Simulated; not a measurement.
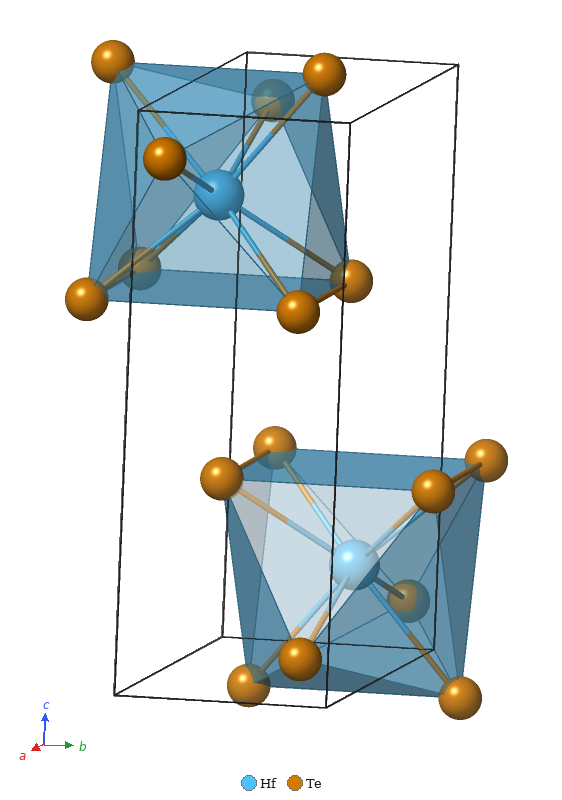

A polyhedral picture of a crystal structure, seen slightly off an axis. The wireframe shows the conventional unit cell. Some neighbours outside the box are added. Cell: a = 5.86 Å, b = 3.83 Å, c = 10.06 Å, α = 90.00°, β = 97.51°, γ = 90.00°.

Provenance: a structure listed in the Materials Project. Earlier steps of the study, as a rule a relaxation of our own, may have changed the cell and positions, so they can lie some per cent off the listed ones. It went into a calculation with the program.

Question: Describe the arrangement of the atoms.

Answer: Formula: HfTe3. The symmetry is that of P2_1/m (No. 11), on a primitive monoclinic lattice. The cell has 8 atoms, namely 2 Hf, 6 Te. Around each Hf lie eight Te at about 2.9 to 3.1 Å. Te takes three kinds of site: 2e with two Hf and two Te (about 2.9 Å to Hf, 2.9 to 3.0 Å to Te); 2e with four Hf at about 2.9 to 3.1 Å; 2e with two Hf and two Te (about 2.9 Å to Hf, 2.9 to 3.0 Å to Te). Some metal-metal contacts may not be counted. The contacts within bonding distance build HfTe3 layers parallel to (001).

Calculation details: DFT PBEsol, scalar-relativistic, plane waves, PAW; E_cut = 420 eV, k-points about 0.18 Å⁻¹ apart, Gaussian smearing of 0.1 eV, no spin polarisation.

Question: Predict the gap.

Answer: No gap: in this calculation bands cross the Fermi level.

Question: What are the atomic charges by Bader's partition?

Answer: Hf +1.56 e; Te -0.73 to -0.41 e.

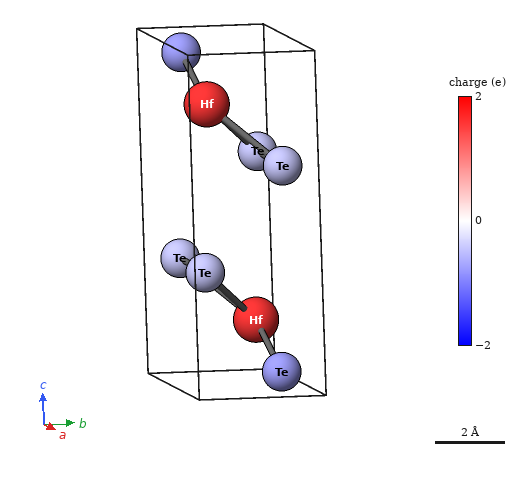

The atoms coloured by those charges. The run's cell of 8 atoms is drawn, so axes and origin can differ from the first picture.

Question: Can this geometry be taken as optimised?

Answer: Yes. All forces vanish to within 0.01 eV/Å. The pressure is 0.0 GPa, close to zero.

The PBEsol single point behind this (8 atoms in its input) needed 4.6 min on 2 threads of Arm Neoverse V1, with a peak memory of 2.6 GiB. The command was `dft run input.yaml --threads 2 --pin off --max-ram 5120MiB --backend cpu --events-out ev --progress --plain --runs-dir out`. The host was shared, so the time is rough. The program was a development build.
